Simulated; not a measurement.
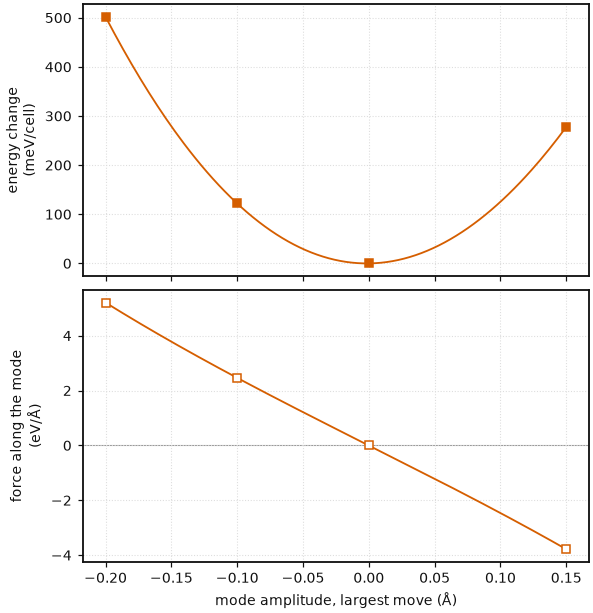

Calculation: a normal mode of the cell frozen into a crystal at growing amplitude, by plane-wave density functional theory with PAW datasets, free energies less that of the undisturbed cell; scalar-relativistic. Level: PBE, no spin polarisation.

- wave cutoff: 420 eV
- k mesh: 12×12×2
- occupations: Gaussian
- smearing width: 0.05 eV
- k shift: (0, 0, 0) (mesh steps)
- start: relaxed

Structure:
```yaml
crystal:
  lattice:
    - [4.08963, 0.00000, 0.00000]
    - [-2.04481, 3.54172, 0.00000]
    - [0.00000, 0.00000, 18.40302]
  atoms:
    - { symbol: In, position: [0.33333, 0.66667, 0.17323] }
    - { symbol: In, position: [0.66667, 0.33333, 0.67323] }
    - { symbol: In, position: [0.33333, 0.66667, 0.32677] }
    - { symbol: In, position: [0.66667, 0.33333, 0.82677] }
    - { symbol: Se, position: [0.33333, 0.66667, 0.60417] }
    - { symbol: Se, position: [0.66667, 0.33333, 0.10417] }
    - { symbol: Se, position: [0.33333, 0.66667, 0.89583] }
    - { symbol: Se, position: [0.66667, 0.33333, 0.39583] }
```

Displacement pattern for amplitude 1 (x, y, z for each atom, in the order of the cell):
| atom | x | y | z |
| --- | --- | --- | --- |
| In1 | 0.00 | 0.00 | 0.00 |
| In2 | 0.46 | 0.46 | 0.00 |
| In3 | 0.00 | 0.00 | 0.00 |
| In4 | −0.46 | −0.46 | 0.00 |
| Se5 | −0.71 | −0.71 | 0.00 |
| Se6 | 0.00 | 0.00 | 0.00 |
| Se7 | 0.71 | 0.71 | 0.00 |
| Se8 | 0.00 | 0.00 | 0.00 |

Energy change and force along the mode against mode amplitude for InSe, space group P6_3/mmc (No. 194).

The energy rises on both sides of the starting structure, which is therefore a minimum along this path. The energy change is 502.0 meV/cell at mode amplitude −0.20 Å and 277.8 meV/cell at 0.15 Å; the lowest computed point is at mode amplitude 0.00 Å (0.0 meV/cell), and no other minimum shows. The force along the mode falls from 5.21 eV/Å at mode amplitude −0.20 Å to −3.78 eV/Å at 0.15 Å, and changes sign near 0.00 Å.

Cost: 4 of the runs behind this (PBE single point; inputs of 8 atoms) took 34 s to 2.5 min of wall time each, on 2 threads of Arm Neoverse V2 or Intel Xeon at 2.5 GHz (Skylake/Cascade Lake). Launch command: `dft run input.yaml --threads 2 --pin off --max-ram 5120MiB --backend cpu --events-out ev --progress --plain --runs-dir out`. The hosts were shared, and the program was a development build.
